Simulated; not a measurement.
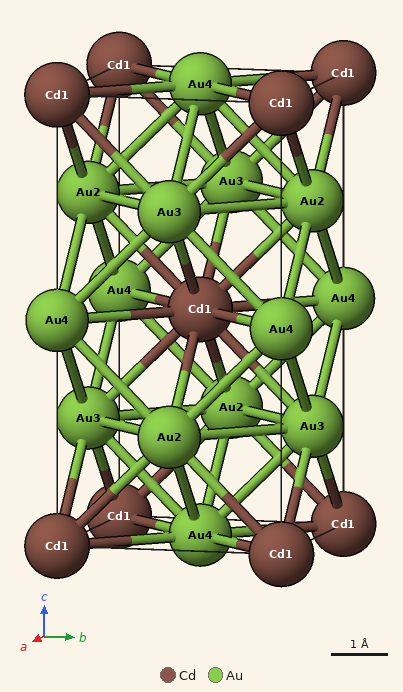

This is a symmetric starting cell of CdAu$_{3}$. Style: ball-and-stick. Shown: the conventional cell (2 times the calculation's cell), slightly off an axis. Lengths and directions refer to the drawn axes.

These are results of an electronic-structure code, DFT PBEsol, scalar-relativistic, plane waves, PAW, not measurements. (plane-wave cutoff 420 eV; k-point mesh 12 × 12 × 12; occupations gaussian; smearing width 0.1 eV; no spin polarisation)

The variant: A single atom, Cd1, is moved by 0.04 Å along +b. No relaxation follows. The starting cell wasn't computed here and needn't be at equilibrium, so the pressure needn't be due to the change alone.

The input:
```yaml
crystal:
  lattice:
    - [-2.09973422, 2.09973422, 4.10805551]
    - [2.09973422, -2.09973422, 4.10805551]
    - [2.09973422, 2.09973422, -4.10805551]
  atoms:
    - { symbol: Cd, position: [0.0107156419, 0.0, 0.0107156419] }
    - { symbol: Au, position: [0.75, 0.25, 0.5] }
    - { symbol: Au, position: [0.25, 0.75, 0.5] }
    - { symbol: Au, position: [0.5, 0.5, 0.0] }
basis:
  ecutwfc: 420
kpoints:
  mp_grid: { grid: [12, 12, 12] }
hamiltonian:
  xc: pbesol
scf:
  occupations: { method: gaussian, width: 0.1 }
output:
  forces: true
  stress: true
  eigenvalues: true
  populations: true
```

### What does the calculation give for the changed structure?

Some distances before and after: Au–Cd 2.937 → 2.905 to 2.970 Å, Au–Cd 2.969 → 2.938 to 3.001 Å. The space group (tolerance 0.01 Å) goes from I4/mmm (No. 139) to Imm2 (No. 44). The pressure is −4.4 GPa (not all of it need come from the change, since the unchanged cell can be under pressure at this level too). The principal stresses (compression positive) are −3.9 GPa along c and −4.7 GPa across it. The largest force is 0.19 eV/Å, on Cd1, along −b. The forces mostly point back along the displacements (cosine −0.85).

Timing: the PBEsol single point behind this (4 atoms in its input) took 1.8 min of wall time on one thread (processor not recorded). The program was a development build.
